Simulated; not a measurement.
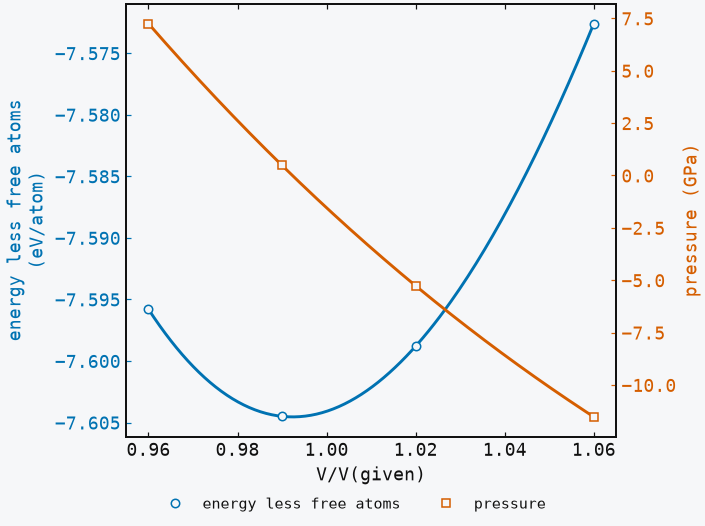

Plotted: energy less free atoms and pressure against V/V(given) for FeSi₂, space group P4/mmm (No. 123).

Structure:
```
CELL_PARAMETERS angstrom
2.68400 0.00000 0.00000
0.00000 2.68400 0.00000
0.00000 0.00000 5.12800
ATOMIC_POSITIONS crystal
Fe 0.00000 0.00000 0.00000
Si 0.50000 0.50000 0.27000
Si 0.50000 0.50000 0.73000
```

Calculation: periodic Kohn-Sham DFT of a crystal at fixed atoms, scaled to the stated factor times the given cell; pressure positive in compression, energy less spherical unpolarised free atoms. Level: PBEsol, collinear spin. The state reached is without moments.

method all-electron LAPW; relativity scalar; k mesh 14×14×7; occupations Fermi–Dirac; smearing width 0.08 eV; basis error target 0.5 (meV/atom); nucleus Gaussian.

V(given) is 12.31 Å³/atom.

Question: At which V/V(given) is the energy less free atoms least?

Answer: The lowest computed point is at V/V(given) 0.99 (−7.6045 eV/atom).

Question: How does the pressure vary with V/V(given)?

Answer: It falls from 7.2 GPa at V/V(given) 0.96 to −11.5 GPa at 1.06, and changes sign near 0.99.

Note: the moment on Fe can depend on the start; the atomic fractions, and in a volume scan the shape, are frozen while scaling, which makes layered, chain and framework solids too stiff.

Run times: 4 timed runs behind this (inputs of 3 atoms) took 1.8 to 2 min of wall time each, on one thread of Arm Neoverse V2. Launch command: `dft run input.yaml --threads 1 --pin off --max-ram 6144MiB --backend cpu --events-out ev --progress --plain --runs-dir out`. The hosts were shared, so the times are rough. The program was a development build.
